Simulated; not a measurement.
```
Ti Al
1.0
     3.93714    0.00000    0.00000
     0.00000    3.93714    0.00000
     0.00000    0.00000    3.93714
Ti Al
1 3
Direct
  0.00000 0.00000 0.00000
  0.50000 0.50000 0.00000
  0.50000 0.00000 0.50000
  0.00000 0.50000 0.50000
```

Space group Pm-3m; a cell that goes back to a database of computed crystals (as listed there, or changed since), not necessarily the ambient phase; computed without spin polarisation.

Theory: DFT PBEsol, scalar-relativistic, plane waves, PAW.

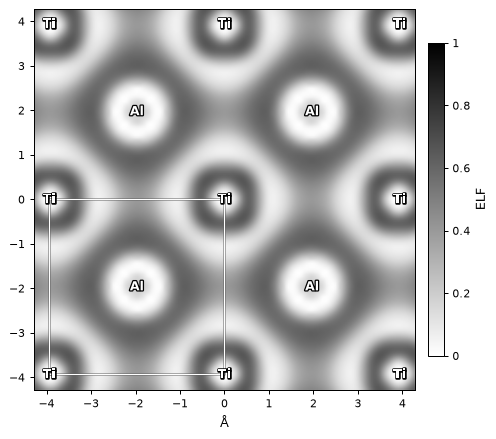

TiAl$_{3}$. ELF on the (100) plane of the conventional cell.

In a PAW calculation such maps are meaningful between the atoms, not at the nuclei.

**Interpret the plot.**

Atoms in the plane: Ti and Al.
Ti–Al (2.78 Å): the ELF is about 0.35 at the midpoint.
The features right at Ti lie inside the PAW spheres, where the map follows smoothed inner orbitals and isn't to be read closely.

**Does the calculation make it a metal, or give it a gap?**

It is metallic or semimetallic at this level of theory: no gap opens.

Cost: the run behind this (4 atoms in its input) needed 11 s on one thread of Arm Neoverse V2, with a peak memory of 0.35 GiB. Launch command: `dft run input.yaml --threads 1 --pin off --max-ram 2560MiB --backend cpu --events-out ev --progress --plain --runs-dir out`. The host was shared, and the program was a development build.
